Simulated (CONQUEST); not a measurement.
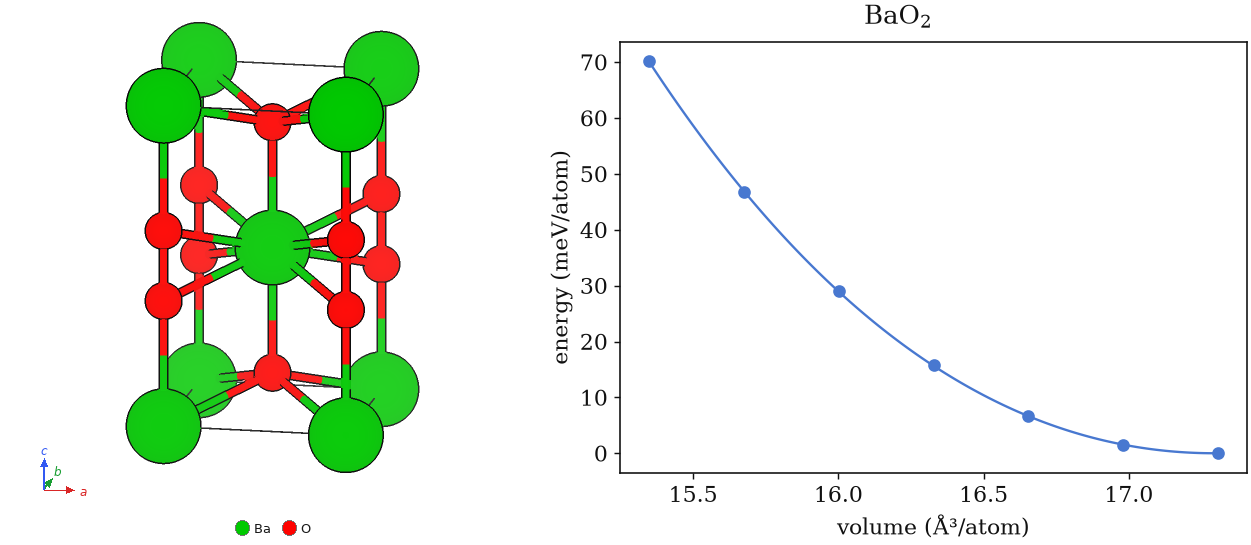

Computed with CONQUEST 1.3: DFT in numerical atomic orbitals with pseudopotentials, no spin polarisation; energies at scaled volumes of the given cell, shape and fractions fixed, counted from the fit's minimum, third-order Birch-Murnaghan fit. Level: PBE.

- k mesh: 7×7×4
- occupations: Fermi–Dirac
- smearing width: 0.05 eV
- potentials: PseudoDojo NC PBE
- program settings: basis DZP, grid points 40,40,72

Cell as given: a = 3.802 Å, b = 3.802 Å, c = 6.779 Å, α = 90.00°, β = 90.00°, γ = 90.00°; 6 atoms.

Energy against volume for BaO₂, space group I4/mmm (No. 139). The conventional cell is drawn beside the plot.

A third-order Birch–Murnaghan fit gives V0 = 17.29 Å³/atom, B0 = 84.6 GPa and B′ = 3.9. The energy falls from 70.19 meV/atom at volume 15.35 Å³/atom to 0.06 meV/atom at 17.31 Å³/atom.

Keep in mind: the fit and the printed pressures may not fully agree, or the minimum may lie near the end of the range; the atomic fractions, and in a volume scan the shape, are frozen while scaling, which makes layered, chain and framework solids too stiff.

Time and hardware: the PBE equation of state behind this took 14 min on one thread of Intel Xeon 6975P-C (Granite Rapids). The host was shared, so the time is rough.
